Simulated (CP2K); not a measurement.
# SnP (I4mm) in CP2K: convergence with k mesh

Aim: find how far k mesh must go before the results for SnP settle, at PBE. This setting moves, with any that are tied to it; all else stays.

All numbers are computed with CP2K 2026.2; they aren't measurements. Logs are shortened: lines on timing, memory, paths and dates and some standing lists are left out, and cuts for length are marked.

### 1 The structure

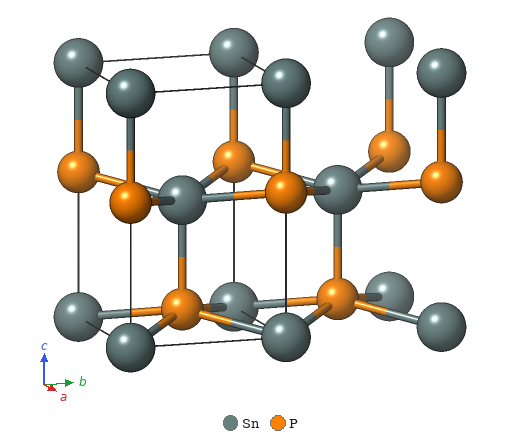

The structure, seen slightly off an axis (tin teal, phosphorus orange).

The cell comes from a database or a generator and needn't be the stable form of this composition.

### 2 With k mesh 3 × 3 × 3

snp_converge.inp reads:

```
&GLOBAL
  PROJECT snp_converge
  RUN_TYPE ENERGY_FORCE
  PRINT_LEVEL LOW
&END GLOBAL
&FORCE_EVAL
  METHOD QS
  STRESS_TENSOR ANALYTICAL
  &DFT
    BASIS_SET_FILE_NAME BASIS_MOLOPT_UZH
    POTENTIAL_FILE_NAME POTENTIAL_UZH
    &MGRID
      CUTOFF 450
      REL_CUTOFF 60
      NGRIDS 5
    &END MGRID
    &QS
      METHOD GPW
      EPS_DEFAULT 1.0E-10
    &END QS
    &KPOINTS
      SCHEME MONKHORST-PACK 3 3 3
      GAMMA_CENTERED T
      SYMMETRY T
      SYMMETRY_BACKEND SPGLIB
    &END KPOINTS
    &SCF
      SCF_GUESS ATOMIC
      EPS_SCF 1.0E-6
      MAX_SCF 100
      ADDED_MOS 10
      CHOLESKY OFF
      EPS_EIGVAL 1.0E-7
      &DIAGONALIZATION ON
        ALGORITHM STANDARD
      &END DIAGONALIZATION
      &MIXING ON
        METHOD BROYDEN_MIXING
        ALPHA 0.4
        BETA 1.5
        NBUFFER 8
      &END MIXING
      &SMEAR ON
        METHOD FERMI_DIRAC
        ELECTRONIC_TEMPERATURE 1160.45
      &END SMEAR
    &END SCF
    &XC
      &XC_FUNCTIONAL PBE
      &END XC_FUNCTIONAL
    &END XC
    &PRINT
      &KPOINTS ON
      &END KPOINTS
      &MULLIKEN ON
      &END MULLIKEN
      &MO ON
        ENERGIES T
        OCCUPATION_NUMBERS T
        &EACH
          QS_SCF 0
        &END EACH
        ADD_LAST NUMERIC
      &END MO
    &END PRINT
  &END DFT
  &SUBSYS
    &CELL
      A 4.0727022331 0.0000000000 0.0000000000
      B 0.4508175325 4.0476742744 0.0000000000
      C -2.2617598828 -2.0238371372 2.7157740985
      PERIODIC XYZ
    &END CELL
    &COORD
      SCALED
      Sn  0.0006089000 0.0006089000 0.0000000000
      P   0.5713921000 0.5713921000 0.0000000000
    &END COORD
    &KIND Sn
      BASIS_SET TZVP-MOLOPT-PBE-GTH-q4
      POTENTIAL GTH-PBE-q4
    &END KIND
    &KIND P
      BASIS_SET TZVP-MOLOPT-PBE-GTH-q5
      POTENTIAL GTH-PBE-q5
    &END KIND
    &PRINT
      &ATOMIC_COORDINATES ON
      &END ATOMIC_COORDINATES
      &CELL ON
      &END CELL
    &END PRINT
  &END SUBSYS
  &PRINT
    &FORCES ON
    &END FORCES
    &STRESS_TENSOR ON
    &END STRESS_TENSOR
  &END PRINT
&END FORCE_EVAL
```

Potentials or basis: POTENTIAL_UZH Sn GTH-PBE-q4, P GTH-PBE-q5; TZVP-MOLOPT-PBE-GTH basis.

Command:

```sh
$ OMP_NUM_THREADS=1 cp2k.psmp -i snp_converge.inp -o snp_converge.out
```

snp_converge.out:

```text

 CP2K| version string:                                       CP2K version 2026.2
 CP2K| Input file name                                          snp_converge.inp

 GLOBAL| Force Environment number                                              1
 GLOBAL| Basis set file name                                    BASIS_MOLOPT_UZH
 GLOBAL| Potential file name                                       POTENTIAL_UZH
 GLOBAL| MM Potential file name                                     MM_POTENTIAL
 GLOBAL| Coordinate file name                                      __STD_INPUT__
 GLOBAL| Method name                                                        CP2K
 GLOBAL| Project name                                               snp_converge
 GLOBAL| Run type                                                   ENERGY_FORCE
 GLOBAL| FFT library                                                       FFTW3
[... 8 lines left out ...]
 GLOBAL| CPU model name                                                  UNKNOWN

 CELL| Volume [angstrom^3]:                                            44.769460
 CELL| Vector a [angstrom]:       4.073     0.000     0.000   |a| =     4.072702
 CELL| Vector b [angstrom]:       0.451     4.048     0.000   |b| =     4.072702
 CELL| Vector c [angstrom]:      -2.262    -2.024     2.716   |c| =     4.072702
 CELL| Angle (b,c), alpha [degree]:                                   123.734566
 CELL| Angle (a,c), beta  [degree]:                                   123.734566
 CELL| Angle (a,b), gamma [degree]:                                    83.644764
 CELL| Numerically orthorhombic:                                              NO
 CELL| Periodicity                                                           XYZ

 CELL_REF| Volume [angstrom^3]:                                        44.769460
 CELL_REF| Vector a [angstrom     4.073     0.000     0.000   |a| =     4.072702
 CELL_REF| Vector b [angstrom     0.451     4.048     0.000   |b| =     4.072702
 CELL_REF| Vector c [angstrom    -2.262    -2.024     2.716   |c| =     4.072702
 CELL_REF| Angle (b,c), alpha [degree]:                               123.734566
 CELL_REF| Angle (a,c), beta  [degree]:                               123.734566
 CELL_REF| Angle (a,b), gamma [degree]:                                83.644764
 CELL_REF| Numerically orthorhombic:                                          NO
 CELL_REF| Periodicity                                                       XYZ

[... 9 lines left out ...]

  Total number of            - Atomic kinds:                                   2
                             - Atoms:                                          2
                             - Shell sets:                                     2
                             - Shells:                                        14
                             - Primitive Cartesian functions:                  8
                             - Cartesian basis functions:                     36
                             - Spherical basis functions:                     34

  Maximum angular momentum of- Orbital basis functions:                        2
                             - Local part of the GTH pseudopotential:          0
                             - Non-local part of the GTH pseudopotential:      4

 MODULE QUICKSTEP: ATOMIC COORDINATES IN ANGSTROM

[... 76 lines left out ...]

  *** SCF run converged in    14 steps ***

  Electronic density on regular grids:         -9.0000000000       -0.0000000000
  Core density on regular grids:                8.9999999975       -0.0000000025
  Total charge density on r-space grids:       -0.0000000026
  Total charge density g-space grids:          -0.0000000026

  Overlap energy of the core charge distribution:               0.00000000017355
  Self energy of the core charge distribution:                -23.85638714117952
  Core Hamiltonian energy:                                      5.12775768323519
  Hartree energy:                                              11.38520462170946
  Exchange-correlation energy:                                 -2.73122846392120
  Electronic entropic energy:                                  -0.00116811543277
  Fermi energy:                                                 0.18290815148985

  Total energy:                                               -10.07582141553312
  Total energy (extrapolated to T->0):                        -10.07523735781674

 MO| EIGENVALUES AND OCCUPATION NUMBERS FOR K POINT 1
 MO|
 MO|  Index      Eigenvalue [a.u.]        Eigenvalue [eV]             Occupation
 MO|      1              -0.162355              -4.417902               2.000000
 MO|      2              -0.055655              -1.514441               2.000000
 MO|      3               0.027963               0.760910               2.000000
 MO|      4               0.117759               3.204395               2.000000
 MO|      5               0.163783               4.456775               1.989072
 MO|      6               0.347176               9.447138               0.000000
 MO|      7               0.394956              10.747302               0.000000
 MO|      8               0.473110              12.873989               0.000000
 MO|      9               0.526373              14.323331               0.000000
 MO|     10               0.634348              17.261486               0.000000
 MO|     11               0.716723              19.503012               0.000000
 MO|     12               0.763764              20.783078               0.000000
 MO|     13               0.825332              22.458416               0.000000
[... 95 lines left out ...]
 MO|      4               0.162243               4.414850               1.992801
 MO|      5               0.178468               4.856353               1.539998
 MO|      6               0.358372               9.751785               0.000000
 MO|      7               0.401056              10.913288               0.000000
 MO|      8               0.401056              10.913292               0.000000
 MO|      9               0.460109              12.520207               0.000000
 MO|     10               0.544871              14.826702               0.000000
 MO|     11               0.580691              15.801404               0.000000
 MO|     12               0.583170              15.868864               0.000000
 MO|     13               0.583170              15.868866               0.000000
 MO|     14               0.696713              18.958525               0.000000
 MO|     15               1.046031              28.463956               0.000000
 MO| Sum:                                                               9.525575
 MO| E(Fermi):            0.182908 a.u.          4.977184 eV

 !-----------------------------------------------------------------------------!
                     Mulliken Population Analysis

 #  Atom  Element  Kind  Atomic population                           Net charge
       1     Sn       1          3.483099                              0.516901
       2     P        2          5.516901                             -0.516901
 # Total charge                              9.000000                 -0.000000

 !-----------------------------------------------------------------------------!

 ENERGY| Total FORCE_EVAL ( QS ) energy [hartree]            -10.075822027351320

 FORCES| Atomic forces [hartree/bohr]
 FORCES|   Atom     x               y               z               |f|
 FORCES|      1  1.18894829E-03  1.06388028E-03 -3.54440983E-10   1.59544328E-03
 FORCES|      2 -1.18926274E-03 -1.06416161E-03 -1.02692767E-09   1.59586522E-03
 FORCES| Sum    -3.14449009E-07 -2.81334943E-07 -1.38136865E-09
 FORCES| Total atomic force                                       4.21935348E-07

 STRESS| Analytical stress tensor [bar]
 STRESS|                        x                   y                   z
 STRESS|      x        3.64813550441E+04   7.82057078581E+03  -2.69704085853E-04
 STRESS|      y        7.82057078581E+03   3.47388871440E+04  -1.20279280707E-02
 STRESS|      z       -2.69704085853E-04  -1.20279280707E-02   2.77410670775E+04
 STRESS| 1/3 Trace                                             3.29871030885E+04
 STRESS| Determinant                                           3.34601751289E+13

 STRESS| Eigenvectors and eigenvalues of the analytical stress tensor [bar]
 STRESS|                        1                   2                   3
 STRESS| Eigenvalues   2.77410663401E+04   2.77411717101E+04   4.34790712153E+04
 STRESS|      x          -0.055780871379     -0.664476880124      0.745224107345
 STRESS|      y           0.062340870266      0.742612002370      0.666814089406
 STRESS|      z           0.996494912322     -0.083653390350     -0.000000522390
```

Run time: 18 s. Hardware: 1 thread of Arm Neoverse V1, shared host; peak memory 0.26 GiB.

Results:

| Property | Result |
| --- | --- |
| Free energy | -274.1771 eV |
| Pressure | 3.3 GPa |
| Largest force | 0.082 eV/Å |
| Band gap on the k mesh | none (metal or under the smearing width) |
| Mulliken charges | Sn +0.52; P -0.52 e |

### 3 With k mesh 4 × 4 × 4

snp_converge.inp: that of step 2 with these lines changed.

```diff
@@ -21,3 +21,3 @@
     &KPOINTS
-      SCHEME MONKHORST-PACK 3 3 3
+      SCHEME MONKHORST-PACK 4 4 4
       GAMMA_CENTERED T
```

Potentials or basis: POTENTIAL_UZH Sn GTH-PBE-q4, P GTH-PBE-q5; TZVP-MOLOPT-PBE-GTH basis.

Command:

```sh
$ OMP_NUM_THREADS=1 cp2k.psmp -i snp_converge.inp -o snp_converge.out
```

Wall time 17 s (1 thread of Arm Neoverse V1, shared host); peak memory 0.27 GiB.

Results:

```yaml
Free_energy: -274.2479 eV
Pressure: 2.8 GPa
Largest_force: 0.209 eV/Å
Band_gap_on_the_k_mesh: none (metal or under the smearing width)
Mulliken_charges: Sn +0.51; P -0.51 e
```

### 4 With k mesh 5 × 5 × 5

snp_converge.inp: that of step 3 with these lines changed.

```diff
@@ -21,3 +21,3 @@
     &KPOINTS
-      SCHEME MONKHORST-PACK 4 4 4
+      SCHEME MONKHORST-PACK 5 5 5
       GAMMA_CENTERED T
```

Command:

```sh
$ OMP_NUM_THREADS=1 cp2k.psmp -i snp_converge.inp -o snp_converge.out
```

Wall time 17 s (1 thread of Arm Neoverse V1, shared host); peak memory 0.27 GiB.

What came out:

| Item | Value |
| --- | --- |
| Free energy | -274.2437 eV |
| Pressure | 2.6 GPa |
| Largest force | 0.113 eV/Å |
| Band gap on the k mesh | none (metal or under the smearing width) |
| Mulliken charges | Sn +0.49; P -0.49 e |

### 5 With k mesh 6 × 6 × 6

snp_converge.inp: that of step 4 with these lines changed.

```diff
@@ -21,3 +21,3 @@
     &KPOINTS
-      SCHEME MONKHORST-PACK 5 5 5
+      SCHEME MONKHORST-PACK 6 6 6
       GAMMA_CENTERED T
```

Command:

```sh
$ OMP_NUM_THREADS=1 cp2k.psmp -i snp_converge.inp -o snp_converge.out
```

It took 18 s on 1 thread of Arm Neoverse V1, shared host; peak memory 0.27 GiB.

Results:

| Quantity | Value |
| --- | --- |
| Free energy | -274.2378 eV |
| Pressure | 2.9 GPa |
| Largest force | 0.151 eV/Å |
| Band gap on the k mesh | none (metal or under the smearing width) |
| Mulliken charges | Sn +0.49; P -0.49 e |

### 6 With k mesh 7 × 7 × 7

snp_converge.inp: that of step 5 with these lines changed.

```diff
@@ -21,3 +21,3 @@
     &KPOINTS
-      SCHEME MONKHORST-PACK 6 6 6
+      SCHEME MONKHORST-PACK 7 7 7
       GAMMA_CENTERED T
```

Potentials or basis: POTENTIAL_UZH Sn GTH-PBE-q4, P GTH-PBE-q5; TZVP-MOLOPT-PBE-GTH basis.

Command:

```sh
$ OMP_NUM_THREADS=1 cp2k.psmp -i snp_converge.inp -o snp_converge.out
```

Wall time 20 s (1 thread of Arm Neoverse V1, shared host); peak memory 0.27 GiB.

What came out:

```yaml
Free_energy: -274.2431 eV
Pressure: 3.0 GPa
Largest_force: 0.119 eV/Å
Band_gap_on_the_k_mesh: none (metal or under the smearing width)
Mulliken_charges: Sn +0.49; P -0.49 e
```

### 7 With k mesh 8 × 8 × 8

snp_converge.inp: that of step 6 with these lines changed.

```diff
@@ -21,3 +21,3 @@
     &KPOINTS
-      SCHEME MONKHORST-PACK 7 7 7
+      SCHEME MONKHORST-PACK 8 8 8
       GAMMA_CENTERED T
```

Command:

```sh
$ OMP_NUM_THREADS=1 cp2k.psmp -i snp_converge.inp -o snp_converge.out
```

It took 23 s on 1 thread of Arm Neoverse V1, shared host; peak memory 0.27 GiB.

It converged, with:

```yaml
Free_energy: -274.2583 eV
Pressure: 3.2 GPa
Largest_force: 0.106 eV/Å
Band_gap_on_the_k_mesh: none (metal or under the smearing width)
Mulliken_charges: Sn +0.49; P -0.49 e
```

### 8 With k mesh 10 × 10 × 10

snp_converge.inp: that of step 7 with these lines changed.

```diff
@@ -21,3 +21,3 @@
     &KPOINTS
-      SCHEME MONKHORST-PACK 8 8 8
+      SCHEME MONKHORST-PACK 10 10 10
       GAMMA_CENTERED T
```

Command:

```sh
$ OMP_NUM_THREADS=1 cp2k.psmp -i snp_converge.inp -o snp_converge.out
```

Wall time 30 s (1 thread of Arm Neoverse V1, shared host); peak memory 0.27 GiB.

It converged, with:

```yaml
Free_energy: -274.2735 eV
Pressure: 2.9 GPa
Largest_force: 0.136 eV/Å
Band_gap_on_the_k_mesh: none (metal or under the smearing width)
Mulliken_charges: Sn +0.49; P -0.49 e
```

### 9 With k mesh 12 × 12 × 12

snp_converge.inp: that of step 8 with these lines changed.

```diff
@@ -21,3 +21,3 @@
     &KPOINTS
-      SCHEME MONKHORST-PACK 10 10 10
+      SCHEME MONKHORST-PACK 12 12 12
       GAMMA_CENTERED T
```

Potentials or basis: POTENTIAL_UZH Sn GTH-PBE-q4, P GTH-PBE-q5; TZVP-MOLOPT-PBE-GTH basis.

Command:

```sh
$ OMP_NUM_THREADS=1 cp2k.psmp -i snp_converge.inp -o snp_converge.out
```

Wall time 40 s (1 thread of Arm Neoverse V1, shared host); peak memory 0.27 GiB.

Results (log left out):

- Free energy: -274.2725 eV
- Pressure: 2.9 GPa
- Largest force: 0.138 eV/Å
- Band gap on the k mesh: none (metal or under the smearing width)
- Mulliken charges: Sn +0.48; P -0.48 e

### 10 The series at a glance

| k mesh | energy less the tightest run, at zero smearing (meV/atom) | pressure (GPa) | largest force (eV/Å) | SCF cycles | CPU time (s) | peak memory (GiB) |
| --- | --- | --- | --- | --- | --- | --- |
| 3 × 3 × 3 | 51.31 | 3.30 | 0.082 | 14 | 18 | 0.26 |
| 4 × 4 × 4 | 13.49 | 2.82 | 0.209 | 12 | 17 | 0.27 |
| 5 × 5 × 5 | 16.66 | 2.58 | 0.113 | 11 | 17 | 0.27 |
| 6 × 6 × 6 | 18.21 | 2.91 | 0.151 | 11 | 18 | 0.27 |
| 7 × 7 × 7 | 16.94 | 2.96 | 0.119 | 11 | 20 | 0.27 |
| 8 × 8 × 8 | 8.14 | 3.16 | 0.106 | 11 | 23 | 0.27 |
| 10 × 10 × 10 | -1.07 | 2.94 | 0.136 | 11 | 30 | 0.27 |
| 12 × 12 × 12 | 0.00 | 2.90 | 0.138 | 11 | 40 | 0.27 |

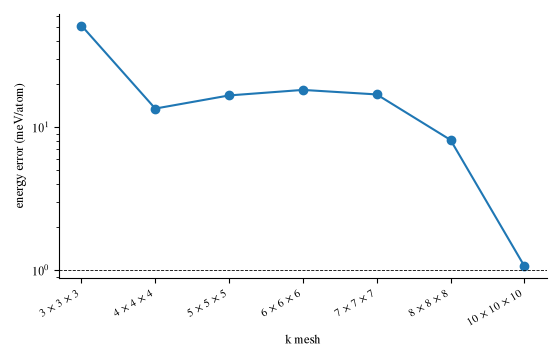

Size of the energy error against the tightest run, which is left out; errors under 0.01 meV/atom are drawn at 0.01, and the dashed line marks 1 meV/atom.

Against the tightest run, the pressure stays within 0.1 GPa from 10 × 10 × 10 on; the largest force stays within 0.005 eV/Å from 10 × 10 × 10 on. Not settled before the last step: the energy (to 1 meV/atom). Meshes of other sizes hit other points, so gaps and Fermi surfaces needn't settle smoothly. The tightest run that finished is the yardstick and may itself not be fully converged.

Caveats: the basis of atomic orbitals isn't converged, which shifts pressures, moduli and gaps.
